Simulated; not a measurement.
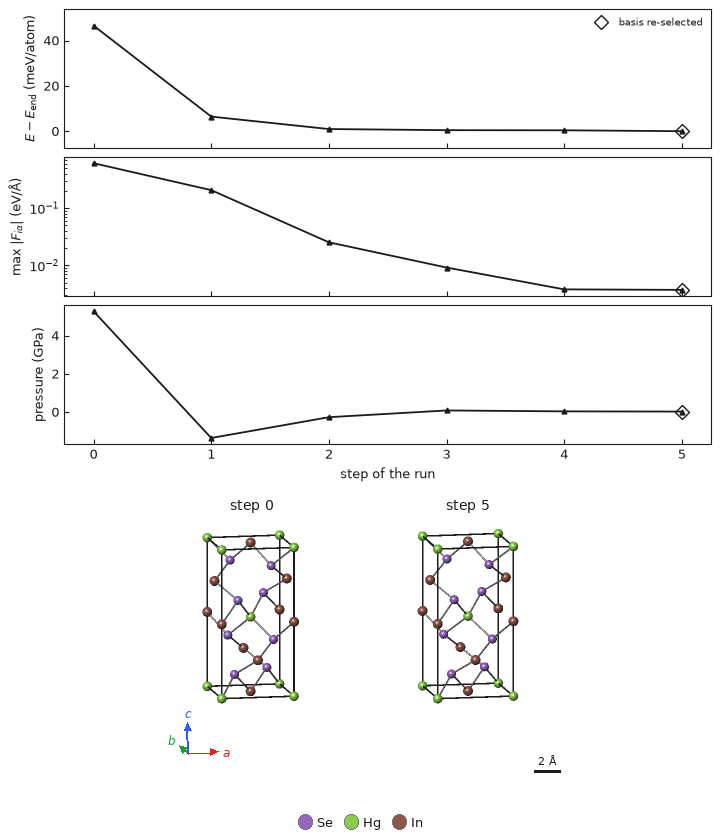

First and last geometry of a relaxation of a crystal of In$_{2}$HgSe$_{4}$ (set up in I-4), with the history of the run. The picture is a ball-and-stick view of the conventional cell (2 times the calculation's cell), seen slightly off an axis. Lengths and directions refer to the drawn axes.

Computed with DFT, PAW plane waves, PBE. (plane-wave cutoff 420 eV; k-point mesh 4 × 4 × 4; occupations fermi dirac; smearing width 0.1 eV; no spin polarisation; cell and atoms relaxed; at most 40 steps)

What do the curves and the structures tell?

It converged. The largest moves relative to the cell, 0.048 Å, are those of Se atoms. In and Hg stay in place. The volume changes by +10.2 %, with a = b 5.741 → 6.007 Å (+4.6 %), c 11.752 → 11.824 Å (+0.6 %). Near-neighbour distances that change, for instance: Hg–Se 2.596 → 2.714 Å, In–Se 2.563 → 2.643 Å, In–Se 2.596 → 2.640 Å. Bond angles that change, for instance: Se–Hg–Se 103.3° → 106.6°, Hg–Se–In 102.9° → 105.0°. The space group stays I-4 (No. 82). The energy falls by 46.6 meV per atom in 4 accepted moves (5 points after the start). Largest force component: 0.61 eV/Å at the start, 0.0037 eV/Å at the end. Pressure: 5.27 GPa at the start and 0.02 GPa at the end. The SCF was repeated once at an unchanged geometry on a basis and grid sized afresh for the cell, which shifted the energy by 0.4 meV per atom at most.

```
step  E − E(0), meV/atom  largest force component, eV/Å  pressure, GPa  volume, Å³/atom                      note
   0                0.00                         0.6122           5.27           27.663                          
   1              -40.11                         0.2072          -1.36           31.301                          
   2              -45.60                         0.0254          -0.27           30.791                          
   3              -46.10                         0.0092           0.08           30.378                          
   4              -46.14                         0.0038           0.03           30.476                          
   5              -46.55                         0.0037           0.02           30.476  same geometry, new basis
```

Cost: the run behind this (7 atoms in its input) needed 1.7 min of wall time on one thread of Intel Xeon Platinum 8259CL (Skylake/Cascade Lake), with a peak memory of 0.61 GiB. Command: `dft run input.yaml --threads 1 --pin off --max-ram 2560MiB --backend cpu --events-out ev --progress --plain --runs-dir out`. The host was shared, so the time is rough. The program was a development build.
